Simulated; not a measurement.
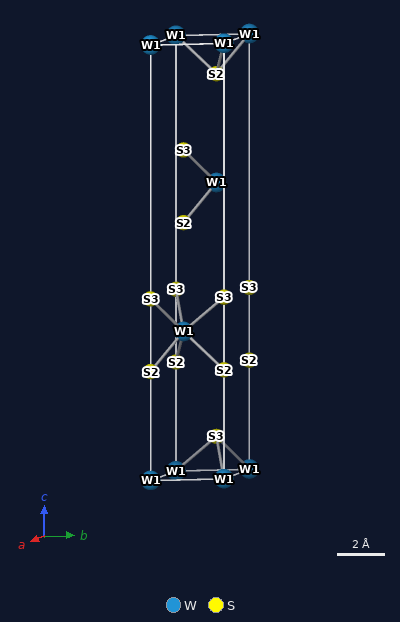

The input geometry of the first run (ball-and-stick view of the cell 3 times as large as that of the calculation, set on its symmetry axes, seen slightly off an axis; atoms are numbered from 1 in the order of the input). Near neighbours in the crystal (not all of them lie inside the picture): W has 6 S at 2.41 Å; S has 3 W at 2.41 Å.

**WS$_{2}$: a failed or faulty run and its cure**

System: WS$_{2}$ (3 atoms in the cell).
Method of the first run: DFT, r2SCAN, plane waves, PAW.

The structure derives from an entry of the Crystallography Open Database. The geometry comes from this level: r2scan-rvv10. Text and figures count atoms from 1; the logs count them from 0 in places.

Input, the first run:
```yaml
crystal:
  lattice:
    - [1.5858867081, 0.9156121178, 6.2374760785]
    - [-1.5858867081, 0.9156121178, 6.2374760785]
    - [0.0, -1.8312242356, 6.2374760785]
  atoms:
    - { symbol: W, position: [0.0006662241, 0.0006662241, 0.0006662241] }
    - { symbol: S, position: [0.2505579549, 0.2505579549, 0.2505579549] }
    - { symbol: S, position: [0.417475821, 0.417475821, 0.417475821] }
kpoints:
  mp_grid: { grid: [6, 6, 6] }
hamiltonian:
  xc: r2scan
scf:
  occupations: { method: fixed }
  n_extra_bands: 4
  mixing: { beta: 5.0 }
  max_iter: 93
output:
  forces: true
  stress: true
  eigenvalues: true
```

Launched with:
```bash
dft run input.yaml --threads 4 --pin off --max-ram 3686MiB --backend cpu --events-out ev --progress --plain --runs-dir out
```

Hardware: 4 CPU threads, shared host.

Output (the first run):
```
Error: invalid value for `scf.mixing.beta`: must be finite and in (0, 1]; got 5
```

Question: What should be changed in this input?

Answer: Some settings of this run were drawn to be unusual or wrong. The program refused the input: “invalid value for `scf.mixing.beta`: must be finite and in (0, 1]; got 5”

A run of the same system that converges differs from this input as follows (lines with − go, lines with + come):
```diff
-  mixing: { beta: 5.0 }
-  max_iter: 93
```

Output, shortened to warnings, some set-up lines, iterations and results (the second run):
```
Basis set: ecut = 500 eV, 1373 PW (Γ), FFT grids on a1−a3, a2−a3, a3, exchange–correlation on 96×96×192 points (64 copies of the dense FFT grid, shifted against one another)
Symmetry: 6 space group operations
k-points: 32 of 216 (time reversal used)
Initial density: superposition of atomic densities (neutral atoms: chi_scale 0, normalization atom), corrected by the library's trained network
[...]
SCF iter   1: F=—  HF=-12211.562154 eV  |F-HF|=—  |Δ(HF+E_count)|=         —  Δρ=7.94e-3  dr2=2.25e-2  dr2_τ=8.30e-2  ethr=1.77e-3  ⟨swp⟩=5.0  Hψ=2714  notcnv=0  defer=49
SCF iter   2: F=—  HF=-12211.637111 eV  |F-HF|=—  |Δ(HF+E_count)|=   7.50e-2  Δρ=5.93e-3  dr2=3.58e-2  dr2_τ=2.74e-3  ethr=8.67e-5  ⟨swp⟩=2.9  Hψ=1195  notcnv=0  defer=64
SCF iter   3: F=—  HF=-12211.634501 eV  |F-HF|=—  |Δ(HF+E_count)|=   2.61e-3  Δρ=3.60e-3  dr2=8.37e-3  dr2_τ=6.14e-4  ethr=8.67e-5  ⟨swp⟩=2.6  Hψ=853  notcnv=0  defer=64
SCF iter   4: F=—  HF=-12211.635135 eV  |F-HF|=—  |Δ(HF+E_count)|=   6.34e-4  Δρ=1.55e-3  dr2=4.80e-4  dr2_τ=5.08e-5  ethr=3.22e-5  ⟨swp⟩=2.1  Hψ=787  notcnv=0  defer=64
SCF iter   5: F=—  HF=-12211.635748 eV  |F-HF|=—  |Δ(HF+E_count)|=   6.13e-4  Δρ=3.83e-4  dr2=8.18e-5  dr2_τ=4.73e-6  ethr=1.84e-6  ⟨swp⟩=2.2  Hψ=917  notcnv=0  defer=64
SCF iter   6: F=—  HF=-12211.635763 eV  |F-HF|=—  |Δ(HF+E_count)|=   1.50e-5  Δρ=1.21e-4  dr2=1.24e-5  dr2_τ=6.09e-7  ethr=3.15e-7  ⟨swp⟩=2.2  Hψ=796  notcnv=0  defer=28
SCF iter   7: F=—  HF=-12211.635761 eV  |F-HF|=—  |Δ(HF+E_count)|=   1.89e-6  Δρ=4.14e-5  dr2=3.71e-7  dr2_τ=3.32e-8  ethr=4.77e-8  ⟨swp⟩=2.4  Hψ=797  notcnv=0  defer=28
SCF iter   8: F=-12211.635761 eV  HF=-12211.635761 eV  |F-HF|=2.52e-8  |Δ(HF+E_count)|=   4.80e-7  Δρ=1.03e-5  dr2=2.37e-8  dr2_τ=1.70e-9  ethr=3.85e-10  ⟨swp⟩=8.8  Hψ=3198  …
SCF 1 converged in 8 iterations: F = -12211.635761 eV  dr2 = 2.37e-8
SCF converged after 8 iterations
Free energy (F): -12211.635761 eV
Harris-Foulkes:  -12211.635761 eV  (|F-HF|=2.52e-8)
Internal energy: -12211.635761 eV  (E = F + TS)
E sigma→0 (E₀):  -12211.635761 eV
Fermi energy:    11.270834 eV
--- Per-component energies (eV) ---
  E_band       = -215.752900
  E_kinetic    = 667.030177
  E_local      = -1812.582553  (includes V_loc(G=0)·N_el)
  E_nonlocal   = 57.801157
  E_hartree    = 721.781251
  E_xc         = -433.511552
  E_vxc        = -450.208171  (∫ρ·V_xc dr)
  E_paw        = -9812.217053  (= ΣΔE_a)
  E_vpaw       = -143.610624  (= ΣTr[D̂ρ^β])
  E_aug_tail   = -0.000048  (compensation charges beyond the density's cutoff)
  E_vtau       = 22.251628  (kinetic-family band-sum trace: ∫τ·v_τ [+ j·A + Jᵃ·Aᵃ] dr)
  E_ewald      = -1599.129657
  E_core_change = -0.807482  (= ΣΔE_core)
  E_smearing   = -0.000000  (= −TS)
  E_closure    = -0.000000  (closes the sum)
  Σ components = -12211.635761   (vs F -12211.635761, Δ=0.00e0)
--- Forces (eV/Å), atoms counted from 1 ---
  atom   1  W      0.00000000     0.00000000    -0.00054953
  atom   2  S      0.00000000    -0.00000000     0.04786060
  atom   3  S     -0.00000000     0.00000000    -0.04733343
  max |Σ_I F_I| component: 2.24e-5 eV/Å
--- Stress (GPa, compression-positive) ---
        1.299331       0.000000       0.000000
        0.000000       1.299331      -0.000000
        0.000000      -0.000000       1.144823
  P = ⅓ Tr σ = 1.2478 GPa (12.478 kbar)
```

The two runs side by side:

| quantity | the first run | the second run |
| --- | --- | --- |
| outcome | refused | converged |
| free energy per atom (eV) | – | −4070.5453 |
| gap on the mesh (eV) | – | 1.19 |
| pressure (GPa) | – | 1.25 |
| volume per atom (Å³) | – | 18.11 |
| largest force (eV/Å) | – | 0.048 |
| SCF iterations | – | 8 |
| irreducible k-points | – | 32 |
| plane waves at Γ | – | 1373 |

Notes on the second run: Spin–orbit coupling is left out, which matters for W.
